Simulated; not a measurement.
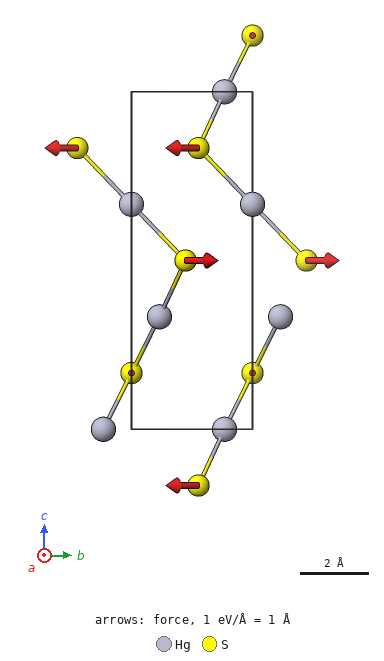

Starting geometry of crystalline HgS (a generated structure, set up in P3_221) (coarse preliminary run) with the computed forces as red arrows. A ball-and-stick model of the cell of the calculation, seen along the a axis.

Case: O → S on all its sites, cell and atoms relaxed.

Computed with DFT PBE+D3(BJ), scalar-relativistic, plane waves, PAW.

Input file:
```yaml
crystal:
  lattice:
    - [4.1171445738, 0.0, 0.0]
    - [-2.0585722869, 3.5655517919, 0.0]
    - [0.0, 0.0, 9.9374324073]
  atoms:
    - { symbol: Hg, position: [0.7686386684, 0.7686386684, 0.0] }
    - { symbol: Hg, position: [0.2313613316, 0.0, 0.6666666667] }
    - { symbol: Hg, position: [0.0, 0.2313613316, 0.3333333333] }
    - { symbol: S, position: [0.4465535631, 0.4465535631, 0.5] }
    - { symbol: S, position: [0.5534464369, 0.0, 0.1666666667] }
    - { symbol: S, position: [0.0, 0.5534464369, 0.8333333333] }
basis:
  ecutwfc: 420
kpoints:
  mp_grid: { grid: [6, 6, 2] }
hamiltonian:
  xc: pbe
  dispersion: d3bj
scf:
  occupations: { method: gaussian, width: 0.1 }
output:
  forces: true
  stress: true
  eigenvalues: true
relax:
  adjacent_minimum: "off"
  f_tol: 0.05
  max_steps: 60
  cell: { stress_tol: 0.5 }
```

Command:
```bash
dft run input.yaml --threads 1 --pin off --max-ram 2560MiB --backend cpu --events-out ev --progress --plain --runs-dir out
```

Q: Is this structure relaxed? If not, where do the atoms go?

A: It isn't relaxed: the largest force vector, on S atoms, is 1.13 eV/Å. The final displacements follow the starting forces only in part (cosine between the two patterns 0.71). Over 2 accepted moves (3 points after the start) the energy falls by 0.285 eV per cell of the calculation. Largest force component: 1.1 eV/Å at the start, 0.015 eV/Å at the end. The pressure goes from 4.60 to −0.22 GPa. At 1 point the geometry stayed and the basis and grid were re-selected for the new cell (energy shift of 0.3 meV per cell of the calculation at most each time). The largest moves relative to the cell, 0.19 Å, are those of Hg1, Hg2, Hg3, S4, S5 and S6. S5 goes along −a. By element the largest moves are S 0.19 Å, Hg 0.19 Å. Cell: a = b 4.117 → 4.177 Å (+1.4 %), c 9.937 → 9.578 Å (−3.6 %). Volume −0.8 %. Among the contacts that change: Hg1–S5 2.298 → 2.396 Å. Among the angles between lasting bonds that change: S5–Hg1–S6 178.3° → 173.8°, Hg1–S5–Hg3 107.3° → 103.8°. The space group stays P3_221 (No. 154).

Run time: the PBE+D3(BJ) cell relaxation behind this (6 atoms in its input) needed 35 s of wall time on one thread of Arm Neoverse V1, with a peak memory of 0.38 GiB. The host was shared, so the time is rough. The program was a development build.
